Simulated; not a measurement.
Cd2TeSe (space group P-4m2, No. 115). Coordinates: the end point of a relaxation with DFT r2SCAN, scalar-relativistic, plane waves, PAW.

```cif
data_structure
_symmetry_space_group_name_H-M 'P-4m2'
_symmetry_Int_Tables_number 115
_cell_length_a 4.4961
_cell_length_b 4.4961
_cell_length_c 6.3219
_cell_angle_alpha 90.000
_cell_angle_beta 90.000
_cell_angle_gamma 90.000
_cell_volume 127.80
loop_
_atom_site_label
_atom_site_type_symbol
_atom_site_symmetry_multiplicity
_atom_site_Wyckoff_symbol
_atom_site_fract_x
_atom_site_fract_y
_atom_site_fract_z
_atom_site_occupancy
Cd1 Cd 2 g 0.50000 0.00000 0.76785 1
Te1 Te 1 d 0.00000 0.00000 0.50000 1
Se1 Se 1 b 0.50000 0.50000 0.00000 1
```

Bonds are taken as Cd–Se below 3 Å and Cd–Te below 3.2 Å; no other contact counts. Simplification: prune 0- and 1-connected atoms, fold 2-connected ones into links.

Derive the underlying net.

The result is a uninodal 4-connected, three-periodic net: Cd, Te and Se are 4-connected nodes. It is the dia net, known from diamond, zinc blende and cristobalite. It is a single net, without interpenetration.

| node | links | point symbol | coordination sequence |
| --- | --- | --- | --- |
| Cd, Te and Se | 4 | 6⁶ | 4 12 24 42 64 92 |

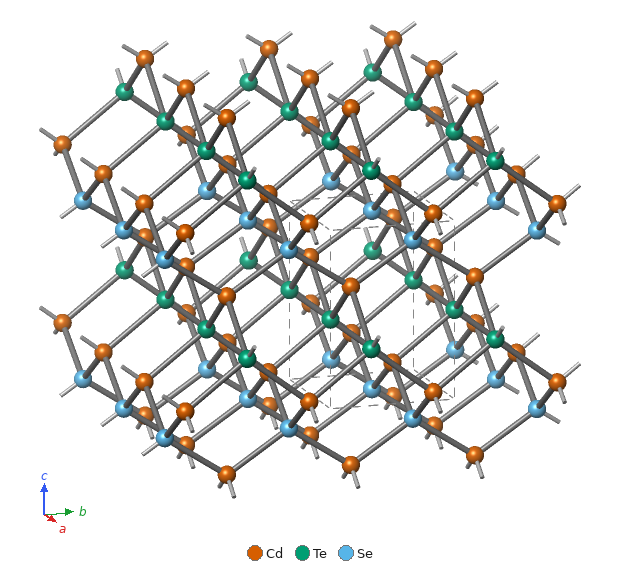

Nodes are coloured by element. Short stubs are edges that leave the cut-out.

Run time: a run of the r2SCAN cell relaxation behind this (4 atoms in its input) took 60 s on 2 threads of Arm Neoverse V2, with a peak memory of 0.69 GiB. Launch command: `dft run input.yaml --threads 2 --pin off --max-ram 5120MiB --backend cpu --events-out ev --progress --plain --runs-dir out`. The host was shared, so the time is rough. The program was a development build.
